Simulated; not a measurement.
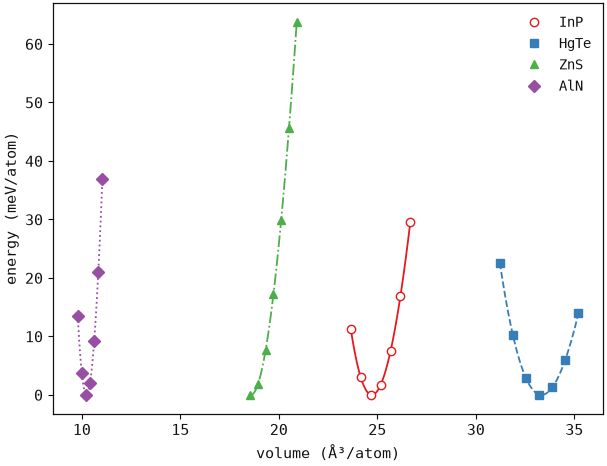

The figure shows the energy against volume, with one curve for each compound, for AlN, HgTe, InP and ZnS (all in space group F-43m (No. 216)).

How it was computed, with an electronic-structure code: all-electron LAPW DFT, no spin polarisation; energies at scaled volumes of the given cell, shape and fractions fixed, counted from the fit's minimum, third-order Birch-Murnaghan fit. Level: LDA.

occupations Fermi–Dirac; smearing width 0.05 eV; potentials all electron LAPW, scalar relativistic.

Settings that differ: InP: k mesh 8×8×8; HgTe: k mesh 7×7×7; ZnS: k mesh 9×9×9; AlN: k mesh 10×10×10.

Order the curves by fitted equilibrium volume, smallest first.

AlN 10.235, ZnS 18.577, InP 24.726, HgTe 33.335 Å³/atom.

Order the curves by fitted bulk modulus, smallest first.

HgTe 47.4, InP 71.3, ZnS 86.6, AlN 210.2 GPa.

Caveats: the fit and the printed pressures may not fully agree, or the minimum may lie near the end of the range (ZnS); spin-orbit coupling left out, heavy elements (HgTe).

The computed values:

InP:
```
volume (Å³/atom)  energy (meV/atom)
           23.66              11.20
           24.16               3.02
           24.66               0.04
           25.17               1.68
           25.67               7.45
           26.17              16.89
           26.68              29.56
```

HgTe:
```
volume (Å³/atom)  energy (meV/atom)
           31.22              22.61
           31.89              10.18
           32.55               2.85
           33.22               0.06
           33.88               1.28
           34.54               6.03
           35.21              13.92
```

ZnS:
```
volume (Å³/atom)  energy (meV/atom)
           18.54               0.02
           18.94               1.82
           19.33               7.70
           19.73              17.21
           20.12              29.96
           20.52              45.57
           20.91              63.75
```

AlN:
```
volume (Å³/atom)  energy (meV/atom)
            9.79              13.51
           10.00               3.66
           10.21               0.04
           10.42               2.07
           10.63               9.19
           10.83              20.96
           11.04              36.90
```

Cost: 4 timed runs behind this (LDA equation of state; inputs of 2 atoms) took 62 s to 2.9 min of wall time each, on one thread of various Arm Neoverse and Intel Xeon processors. The hosts were shared, and the program was a development build.
